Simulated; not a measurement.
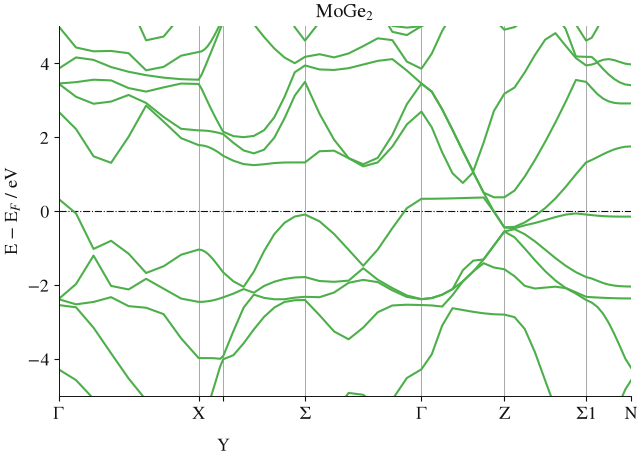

Band structure. Energies are counted from the Fermi level. The path runs straight from each named point to the next.

Question: Which Bravais lattice do the labels of the path belong to?

Answer: A body-centred tetragonal lattice: the path Γ–X–Y–Σ–Γ–Z–Σ1–N runs through the special points of its Brillouin zone.

System: MoGe2, space group I4/mmm, 3 atoms in the primitive cell, strain z fixed volume of −0.02.

Space group I4/mmm (No. 139). a = 3.354 Å, b = 3.354 Å, c = 8.023 Å, α = 90.00°, β = 90.00°, γ = 90.00°
| atom | site | symmetry | x | y | z |
| --- | --- | --- | --- | --- | --- |
| Mo | 2a | 4/mmm | 0.0000 | 0.0000 | 0.0000 |
| Ge | 4e | 4mm | 0.0000 | 0.0000 | 0.3383 |

PBEsol, all-electron LAPW, no spin polarisation, no spin-orbit coupling, 11×11×11 k mesh, Fermi-Dirac smearing of 0.05 eV.

Question: Metal, semiconductor or insulator?

Answer: A metal: 2 bands cross the Fermi level along this path.

Question: Which levels at Z lie nearest to the Fermi level?

Answer: At Z the nearest levels lie 0.45 eV below and 0.37 eV above the Fermi level.

The k mesh is thin for a metal, so its Fermi level is uncertain. The cell comes from a database of computed structures, and whether it is the stable form of this composition wasn't checked. Bands are joined in order of energy, so crossings between the computed points show as kinks or gaps. In reduced coordinates of the cell that was run, X is (0, 0, 0.5), Y is (−0.087, 0.087, 0.5), Σ is (−0.294, 0.294, 0.294), Z is (0.5, 0.5, −0.5), Σ1 is (0.294, 0.706, −0.294) and N is (0, 0.5, 0).

Time and hardware: the PBEsol band structure behind this (3 atoms in its input) took 39 s on 2 threads of Arm Neoverse V2, with a peak memory of 0.66 GiB. Command: `dft run input.yaml --threads 2 --pin off --max-ram 8192MiB --backend cpu --events-out ev --progress --plain --runs-dir out`. The host was shared with other jobs. The program was a development build.
